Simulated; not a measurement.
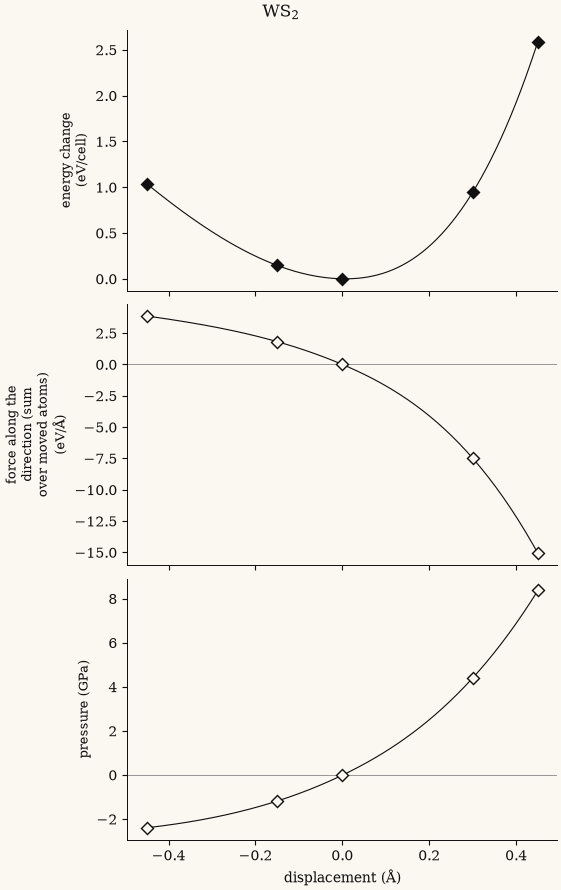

Energy change, force along the direction (sum over moved atoms) and pressure against displacement for WS₂, space group R3m (No. 160).

The energy rises on both sides of the starting structure, which is therefore the lowest of these points. The energy change is 1.04 eV/cell at displacement −0.45 Å and 2.59 eV/cell at 0.45 Å; the lowest computed point is at displacement 0.00 Å (0.00 eV/cell). The force along the direction (sum over moved atoms) falls from 3.9 eV/Å at displacement −0.45 Å to −15.1 eV/Å at 0.45 Å, and changes sign near 0.00 Å. The pressure rises from −2.4 GPa at displacement −0.45 Å to 8.4 GPa at 0.45 Å, and changes sign near 0.00 Å.

Computed with an electronic-structure code: one atom of a crystal moved along a line, all else fixed, by plane-wave density functional theory with PAW datasets, free energies less that of the undisturbed cell, pressure positive in compression; scalar-relativistic. Level: PBEsol with D3(BJ), no spin polarisation.

- wave cutoff: 420 eV
- k mesh: 6×6×6
- occupations: Gaussian
- smearing width: 0.05 eV
- k shift: (0, 0, 0) (mesh steps)
- start: relaxed
- moved atom: 9
- direction: (−0.6529, −0.377, 0.6569) (Cartesian unit vector)

The given structure:
```
CELL_PARAMETERS angstrom
-6.24079 0.00000 0.00000
-3.12039 5.40468 0.00000
-3.12039 1.80156 -5.84139
ATOMIC_POSITIONS crystal
W 0.49936 0.99936 0.00192
W 0.49936 0.49936 0.00192
W 0.99936 0.99936 0.00192
W 0.99936 0.49936 0.00192
S 0.25549 0.75549 0.73354
S 0.25549 0.25549 0.73354
S 0.75549 0.75549 0.73354
S 0.75549 0.25549 0.73354
S 0.07645 0.57645 0.27064
S 0.07645 0.07645 0.27064
S 0.57645 0.57645 0.27064
S 0.57645 0.07645 0.27064
```

Timing: 5 of the runs behind this (PBEsol+D3(BJ) single point; inputs of 12 atoms) needed 27 to 62 s of wall time each (median 61 s), on one thread of AMD EPYC 7R43 (Zen 3). Launch command: `dft run input.yaml --threads 1 --pin off --max-ram 2560MiB --backend cpu --events-out ev --progress --plain --runs-dir out`. The hosts were shared, so the times are rough. The program was a development build.
